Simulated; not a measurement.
**A Fermi-surface study of Sr (space group P6_3/mmc, No. 194)**

The calculation's input:

```yaml
crystal:
  lattice:
    - [4.31, 0.0, 0.0]
    - [-2.155, 3.73256949, 0.0]
    - [0.0, 0.0, 7.05]
  atoms:
    - { symbol: Sr, position: [0.33333333, 0.66666667, 0.25] }
    - { symbol: Sr, position: [0.66666667, 0.33333333, 0.75] }
basis:
  ecutwfc: 420
kpoints:
  mp_grid: { grid: [12, 12, 6] }
hamiltonian:
  xc: pbesol
scf:
  occupations: { method: gaussian, width: 0.05 }
output:
  forces: true
  eigenvalues: true
  eigenstates:
    nscf_kmesh: { grid: [30, 30, 16] }
    top_band: c6
    de_dk: true
    localisation: false
  stress: true
checkpoint:
  write: ck
  compress: false
  write_wavefunctions: false
  write_every: 100000
```

Launched as:

```sh
dft run input.yaml --threads 1 --pin off --max-ram 3072MiB --backend cpu --events-out ev --progress --plain --runs-dir out
```

These are results of an electronic-structure code, DFT PBEsol, scalar-relativistic, plane waves, PAW; levels and slopes on a dense k mesh at the converged density, not measurements. No spin polarisation. Mesh 30×30×16, interpolated with the band slopes. Unrelaxed database geometry.

Part 1: The sheets

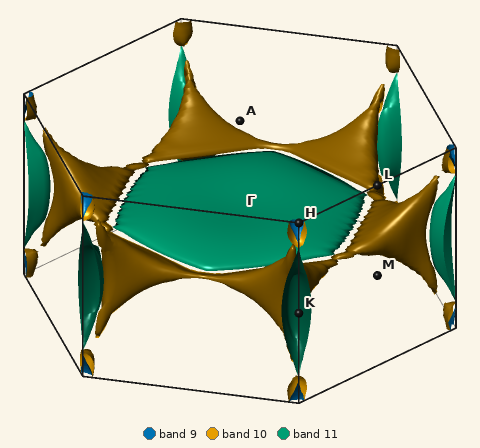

Fermi surface of this crystal. Each colour is one band. The brighter face of a sheet looks towards empty states.

**Describe the Fermi surface sheet by sheet.**

Three bands cross the Fermi level; this is a three-dimensional metal.

Band 9: specks under 0.04 % of the zone, which the mesh doesn't resolve and which may come from the interpolation.
Band 10: one hole pocket in a ring or shell around Γ (3.4 % of the zone) and two hole pockets centred at H (each 0.08 % of the zone).
Band 11: one electron pocket centred at Γ (2.8 % of the zone) and two electron pockets centred at K (each 0.40 % of the zone).
A pocket cut by a face of the zone is counted once with the part on the opposite face.
The shape of the surface of band 9 and band 10 changes its kind within 0.05 eV of this level, so small parts may appear, vanish, join or separate.

**What does the calculation give for N(E_F) and the Drude plasma frequency?**

The density of states at the Fermi level is 2.3 states/eV per primitive cell. The intraband plasma frequencies along the cartesian axes x, y and z of the cell as given are 1.8, 1.8 and 2.3 eV.

Part 2: Cuts and bands

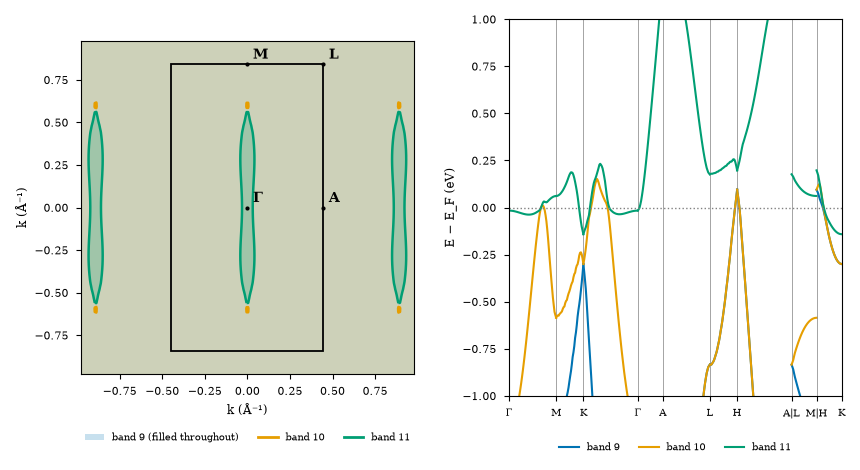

This crystal: cut through the Fermi surface in the plane through Γ, A and M, filled states shaded, and the bands that cross the Fermi level.

**For each band, read its level at the labelled points (eV from the Fermi level).**

| band | Γ | A | K | H | M | L |
| --- | --- | --- | --- | --- | --- | --- |
| band 9 | below | below | −0.30 | +0.10 | below | −0.83 |
| band 10 | below | below | −0.30 | +0.10 | −0.58 | −0.83 |
| band 11 | −0.02 | above | −0.14 | +0.20 | +0.06 | +0.18 |

Negative values are filled states; "above" and "below" lie outside the plotted window.

Part 3: Speeds

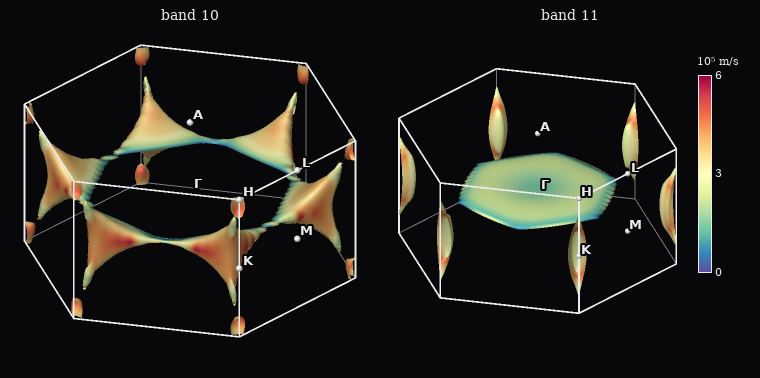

Fermi surface of this crystal (the two sheets of greatest area among three bands), coloured by the Fermi speed.

**Give the range and mean of the Fermi speed for each band.**

Band 10: 1.4 to 4.9 × 10⁵ m/s over most of the sheet, 3.4 × 10⁵ m/s on average over states. Band 11: 1.5 to 4.0 × 10⁵ m/s over most of the sheet, 2.3 × 10⁵ m/s on average over states.

Spin-orbit coupling is left out; with Sr it can split, shift or remove sheets. Necks and pockets thinner than about two mesh steps aren't resolved, so separate pockets may in truth be joined.

Time and hardware: the run behind this (2 atoms in its input) took 1.7 min (wall time) on one thread of Arm Neoverse N1, with a peak memory of 0.92 GiB. The host was shared with other jobs. The program was a development build.
